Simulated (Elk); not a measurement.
**Energy of CuPd along an even scaling of the cell**

System: CuPd (R-3m, 2 atoms in the cell).
Method: Kohn-Sham DFT of a periodic cell, PBEsol, APW+lo converged, no spin polarisation (Elk 11.2.3 (patched build)).

The 6 runs differ only in the geometry, by an even scaling of the cell at fixed fractional positions. The structure derives from a Materials Project entry.

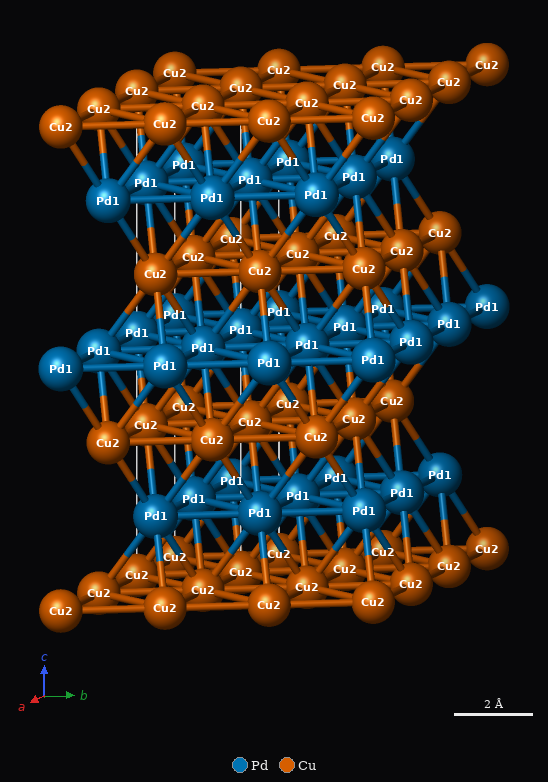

Figure 1. The structure of run 4 (ball-and-stick view of the cell 3 times as large as that of the calculation, set on its symmetry axes, repeated 3 × 3 × 1, seen slightly off an axis; atoms are numbered from 1 in the order of the input). An atom can appear more than once, as a periodic image.

**Input file (elk.in) of run 4**
```
tasks
  0

xctype
  22

rgkmax
  10.0

gmaxvr
  20.0

lmaxapw
  10

lmaxo
  10

nrmtscf
  1.5

nxlo
  2

lorbcnd
  .true.

nempty
  8

epspot
  1e-06

epsengy
  1e-05

maxscl
  120

stype
  3

swidth
  0.001837466

tforce
  .true.

sppath
  './'

avec
  2.57673146482 1.48767660489 8.02546977723
  -2.57673146482 1.48767660489 8.02546977723
  0.00000000000 -2.97535320977 8.02546977723

atoms
  2
  'Pd.in'
  1
  0.5000000000 0.5000000000 0.5000000000   0.000 0.000 0.000
  'Cu.in'
  1
  0.0000000000 0.0000000000 0.0000000000   0.000 0.000 0.000

ngridk
  11 11 11
```

**Species file Pd.in of run 4**
```
 'Pd'                                       : spsymb
 'palladium'                                : spname
  -46.0000                                  : spzn
   193991.7927                              : spmass
  0.294884E-06    2.4000    40.2224    500    : rminsp, rmt, rmaxsp, nrmt
  14                                        : nstsp
   1   0   1   2.00000  T                   : nsp, lsp, ksp, occsp, spcore
   2   0   1   2.00000  T
   2   1   1   2.00000  T
   2   1   2   4.00000  T
   3   0   1   2.00000  T
   3   1   1   2.00000  T
   3   1   2   4.00000  T
   3   2   2   4.00000  T
   3   2   3   6.00000  T
   4   0   1   2.00000  F
   4   1   1   2.00000  F
   4   1   2   4.00000  F
   4   2   2   4.00000  F
   4   2   3   6.00000  F
   1                                        : apword
    0.1500   0  F                           : apwe0, apwdm, apwve
   0                                        : nlx
   6                                        : nlorb
   0   2                                    : lorbl, lorbord
    0.1500   0  F                           : lorbe0, lorbdm, lorbve
    0.1500   1  F
   1   2                                    : lorbl, lorbord
    0.1500   0  F                           : lorbe0, lorbdm, lorbve
    0.1500   1  F
   2   2                                    : lorbl, lorbord
    0.1500   0  F                           : lorbe0, lorbdm, lorbve
    0.1500   1  F
   0   2                                    : lorbl, lorbord
    0.1500   0  F                           : lorbe0, lorbdm, lorbve
   -3.1379   0  T
   1   2                                    : lorbl, lorbord
    0.1500   0  F                           : lorbe0, lorbdm, lorbve
   -1.8352   0  T
   2   2                                    : lorbl, lorbord
    0.1500   0  F                           : lorbe0, lorbdm, lorbve
   -0.1522   0  T
```

**Species file Cu.in of run 4**
```
 'Cu'                                       : spsymb
 'copper'                                   : spname
  -29.0000                                  : spzn
   115837.2717                              : spmass
  0.371391E-06    2.2100    42.9740    500    : rminsp, rmt, rmaxsp, nrmt
  10                                        : nstsp
   1   0   1   2.00000  T                   : nsp, lsp, ksp, occsp, spcore
   2   0   1   2.00000  T
   2   1   1   2.00000  T
   2   1   2   4.00000  T
   3   0   1   2.00000  T
   3   1   1   2.00000  F
   3   1   2   4.00000  F
   3   2   2   4.00000  F
   3   2   3   6.00000  F
   4   0   1   1.00000  F
   1                                        : apword
    0.1500   0  F                           : apwe0, apwdm, apwve
   0                                        : nlx
   5                                        : nlorb
   0   2                                    : lorbl, lorbord
    0.1500   0  F                           : lorbe0, lorbdm, lorbve
    0.1500   1  F
   1   2                                    : lorbl, lorbord
    0.1500   0  F                           : lorbe0, lorbdm, lorbve
    0.1500   1  F
   2   2                                    : lorbl, lorbord
    0.1500   0  F                           : lorbe0, lorbdm, lorbve
    0.1500   1  F
   1   2                                    : lorbl, lorbord
    0.1500   0  F                           : lorbe0, lorbdm, lorbve
   -2.6152   0  T
   2   2                                    : lorbl, lorbord
    0.1500   0  F                           : lorbe0, lorbdm, lorbve
   -0.1918   0  T
```

Command:
```bash
OMP_NUM_THREADS=2 elk
```

Run 5 differs from it as follows:
```diff
-  2.57673146482 1.48767660489 8.02546977723
-  -2.57673146482 1.48767660489 8.02546977723
-  0.00000000000 -2.97535320977 8.02546977723
+  2.59346395616 1.49733711312 8.07758467755
+  -2.59346395616 1.49733711312 8.07758467755
+  0.00000000000 -2.99467422661 8.07758467755
```

**Results, with one run withheld**

| run | volume per atom (Å³) | free energy per atom, from the lowest run given (meV) |
| --- | --- | --- |
| 1 | 12.604 | 11.72 |
| 2 | 12.872 | 2.29 |
| 3 | 13.140 | 0.00 |
| 4 | 13.676 | 13.44 |
| 5 | 13.945 | ? |
| 6 | 14.213 | 46.32 |

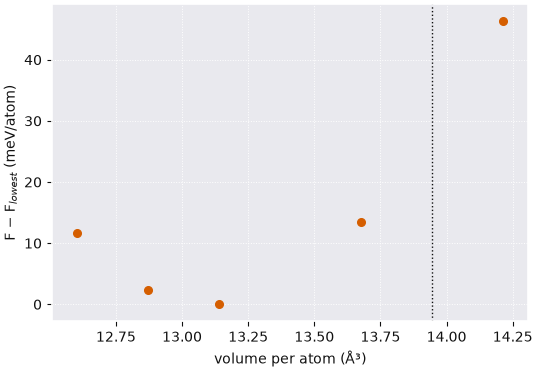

Figure 2. Free energy per atom of the runs given; the dotted line marks run 5.

Estimate the energy of run 5 from the others.

A cubic polynomial in V^(−2/3) (the Birch–Murnaghan form), fitted to the 5 runs given, misses them by under 0.01 meV per atom. With x = V^(−2/3) − 0.17832 Å⁻², it reads F = 1.3442 − 1724.2 x + 5.197e+05 x² + 2.0201e+06 x³ (meV per atom). At run 5 it gives 27.79 meV per atom, and the run itself gives 27.74. The fit has its minimum at 13.099 Å³ per atom, where V d²F/dV² gives 187 GPa. Cell shape and fractional positions are held, so this is the stiffness under even scaling; the relaxed bulk modulus wasn't computed.

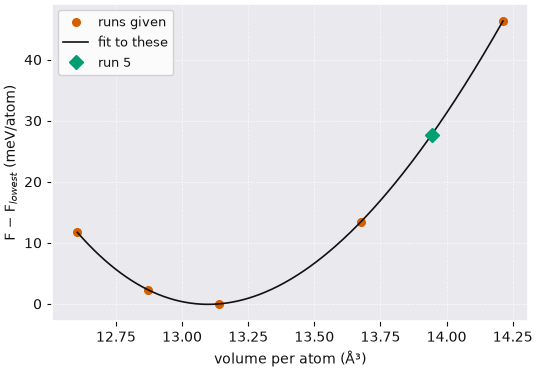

Figure 3. The fit and the withheld run.

**End of the output (run 5)**
```
[...]
 core                        :    40.00000000
 valence                     :    35.00000000
 interstitial                :    2.644783665
 muffin-tins (core leakage)
  species : 1 (Pd)
   atom 1                    :    44.59469251     ( -0.2298328479E-05)
  species : 2 (Cu)
   atom 1                    :    27.76052383     (  0.4600536958E-03)
 total in muffin-tins        :    72.35521633
 total calculated charge     :    74.99954629
 total charge                :    75.00000000
 error                       :   0.4537070266E-03

┌──────────────────────────────┐
│ Self-consistent loop stopped │
└──────────────────────────────┘

Warning : core states of species 2 leak from the muffin-tin :   0.4600536958E-03

Wrote STATE.OUT

Warning : forces can be off the total's slope at a low rgkmax or by a GGA

Forces :
 species :    1 (Pd)
  atom :    1
   Hellmann-Feynman          :     0.00000000    0.00000000    0.00000000
   IBS                       :     0.00000000   -0.00000000   -0.00000000
   total force               :     0.00000000   -0.00000000   -0.00000000
   total magnitude           :     0.00000000
 species :    2 (Cu)
  atom :    1
   Hellmann-Feynman          :     0.00000000    0.00000000    0.00000000
   IBS                       :    -0.00000000    0.00000000   -0.00000000
   total force               :     0.00000000    0.00000000    0.00000000
   total magnitude           :     0.00000000
```

The program warns: core states of species 2 leak from the muffin-tin; forces can be off the total's slope: 2 to 8 per cent in diamond at rgkmax 7 and under, 4e-4 Ha/bohr in iron by PBE: check them with a larger rgkmax.

Timing: 6 timed runs behind this (PBEsol equation of state; inputs of 2 atoms) took 3.7 to 3.9 min of wall time each (median 3.8 min), on 2 threads of Arm Neoverse V1. The hosts were shared with other jobs, which can slow a run.
